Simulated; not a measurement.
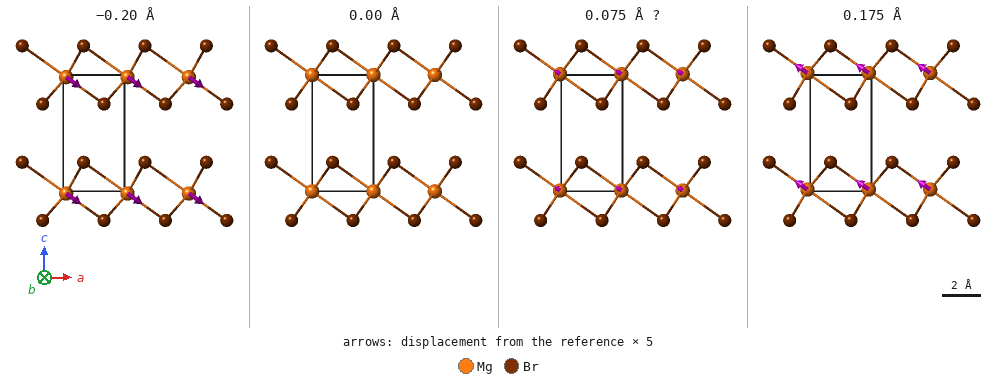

Crystalline MgBr2 (P-3m1): the whole Mg sublattice is shifted rigidly, towards the nearest copy of atom 2 (Br) at 2.700 Å, all else fixed. A ball-and-stick model of the cell of the calculation, repeated 2 × 2 × 1 with one cell outlined, seen along the b axis. Purple arrows: displacements from the reference.

Theory: DFT PBEsol, scalar-relativistic, plane waves, PAW. Set-up: plane-wave cutoff 420 eV; k-point mesh 9 × 9 × 4; occupations gaussian; smearing width 0.05 eV; no spin polarisation. Energies (free energies at the smearing named) are counted from the cell as listed in its source, which wasn't relaxed.

```tsv
displacement (Å)	E − E(ref) (meV/cell)
−0.200	85.9
−0.100	20.5
0.000	0.0
0.025	1.3
0.050	5.1
0.075	?
0.125	32.3
0.150	47.0
0.175	64.8
```

### One row is withheld. What is its energy?

A straight line between the two neighbours gives 14.2 meV/cell. A cubic through the four nearest rows (0.025, 0.050, 0.125, 0.150) gives, with Lagrange weights, (−0.3000)(1.3) + (1.0000)(5.1) + (0.5000)(32.3) + (−0.2000)(47.0) = 11.5 meV/cell. The calculation gives 11.4 meV/cell, so the cubic is 0.1 meV/cell too high and the straight line 2.8 meV/cell too high, as the curve bends upwards here.

The whole profile:

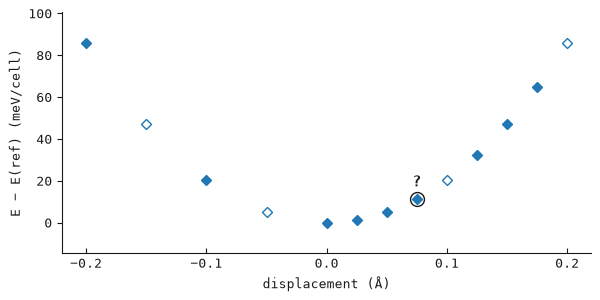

Timing: 9 of the runs behind this (PBEsol single point; inputs of 3 atoms) took 2.7 to 12 s of wall time each (median 12 s), on one thread of Arm Neoverse V1 (where recorded). Launch command of the longest: `dft run input.yaml --threads 1 --pin off --max-ram 1228MiB --backend cpu --events-out ev --progress --plain --runs-dir out`. Some hosts were shared, so the times are rough. The program was a development build.
